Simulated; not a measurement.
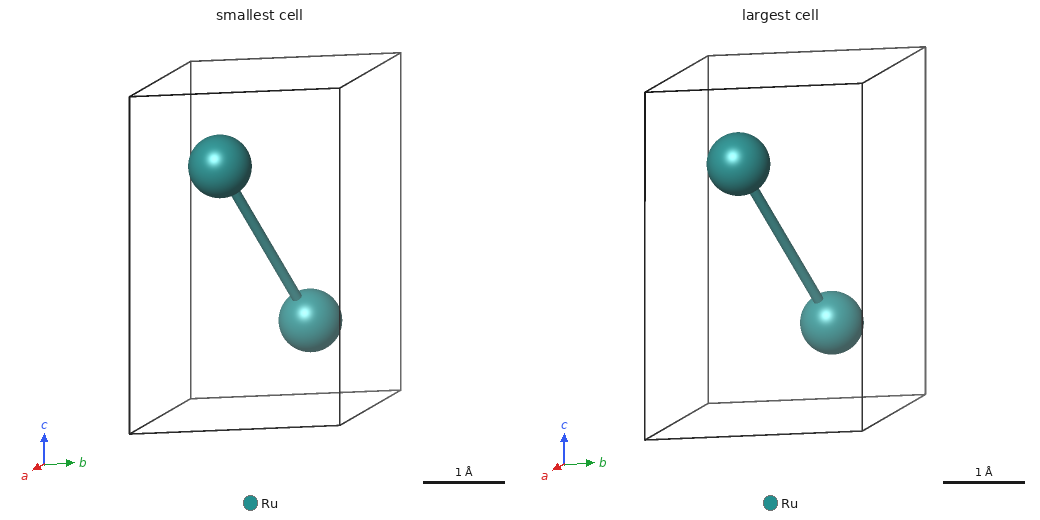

Ru, hexagonal close-packed (Mg type), space group P6₃/mmc (No. 194), relaxed (cell and atoms, zero pressure) with six functionals; the smallest and the largest of the relaxed conventional cells are drawn to one scale (sticks follow a distance rule). The start was a structure as deposited in the Crystallography Open Database.

Alike in all runs: unnamed code; potentials built-in PAW; cutoff 420 eV; k mesh 11 × 11 × 6 on the run's cell of 2 atoms; occupations fermi-dirac, width 0.05 eV; no spin polarisation; no spin-orbit coupling. All runs are metallic.

| level | volume (Å³/atom) | a (Å) | c (Å) |
| --- | --- | --- | --- |
| revPBE | ? | ? | ? |
| LDA | 13.09 | 2.673 | 4.230 |
| BLYP | 14.42 | 2.764 | 4.360 |
| RPBE | 13.97 | 2.733 | 4.320 |
| PBEsol | 13.32 | 2.689 | 4.254 |
| PBE | 13.77 | 2.720 | 4.300 |

### What does revPBE give?

Volume 13.91 Å³/atom; a 2.729 Å; c 4.314 Å. That is between PBE and RPBE in volume.

### Order the levels by the relaxed volume, smallest first.

LDA (13.09 Å³/atom), PBEsol (13.32 Å³/atom), PBE (13.77 Å³/atom), revPBE (13.91 Å³/atom), RPBE (13.97 Å³/atom), BLYP (14.42 Å³/atom). Rows within a few tenths of a per cent can't be told apart.

Caveat: the plane-wave basis is chosen anew once the cell has moved, so the energies of steps on either side of that aren't comparable.

Wall time of the runs with 2 atoms in the input: RPBE cell relaxation, 4.6 s; PBE cell relaxation, 4.8 s; revPBE cell relaxation, 4.9 s; PBEsol cell relaxation, 5.3 s; LDA cell relaxation, 5.4 s; BLYP cell relaxation, 5.6 s. They ran on 2 threads of Arm Neoverse V2. This isn't a like-for-like benchmark. The hosts were shared, so the times are rough. The program was a development build.
